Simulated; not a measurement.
A periodic structure is given below.

Space group P6_3/mmc (No. 194). a = 3.518 Å, b = 3.518 Å, c = 13.974 Å, α = 90.00°, β = 90.00°, γ = 120.00°
```csv
atom,site,symmetry,x,y,z
Te,4f,3m.,0.3333,0.6667,0.6210
Mo,2c,-6m2,0.3333,0.6667,0.2500
```

> Before looking at a picture, describe the arrangement of atoms.

Its composition is Te2Mo. The lattice is primitive hexagonal and the space group P6_3/mmc (No. 194). The prototype is 2H molybdenite (MoS₂) type. In the cell are 4 Te, 2 Mo, which makes 2 formula units. About every Te there are three Mo in a trigonal pyramidal arrangement at 2.72 Å. Mo is coordinated by six Te in a trigonal prismatic arrangement at 2.72 Å. The contacts within bonding distance build Te2Mo layers parallel to (001).

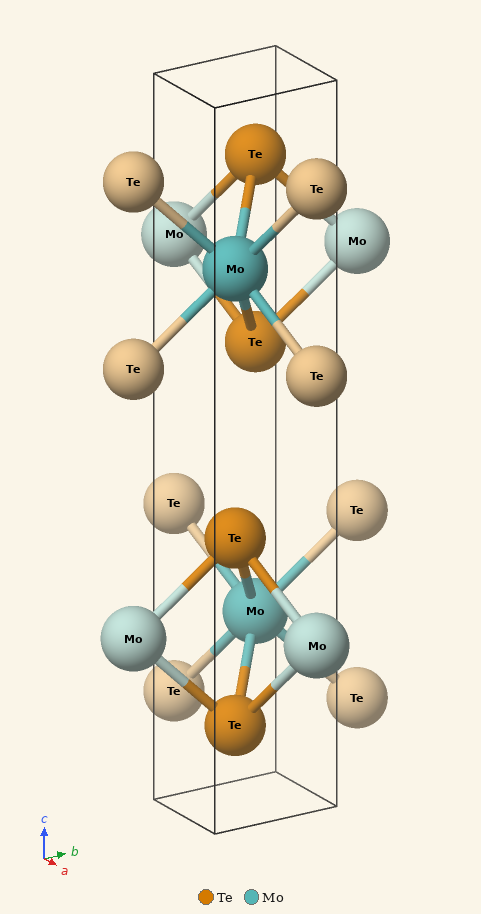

This ball-and-stick model is shown slightly off an axis. Thin lines show the conventional unit cell, with boundary atoms drawn in all their periodic places. Bonded atoms from the next cells complete the picture, in fainter colours. Colours: tellurium orange, molybdenum teal.

Starting structure: a structure as deposited in the Crystallography Open Database. Earlier steps of the study, as a rule a relaxation of our own, may have changed the cell and positions, so they can lie some per cent off the listed ones. A calculation with the program used it as input.

Time and hardware: a run of the PBE single point behind this (6 atoms in its input) took 6 s (wall time) on one thread of Arm Neoverse V1, with a peak memory of 0.41 GiB. Command: `dft run input.yaml --threads 1 --pin off --max-ram 2560MiB --backend cpu --events-out ev --progress --plain --runs-dir out`. The host was shared, and the program was a development build.
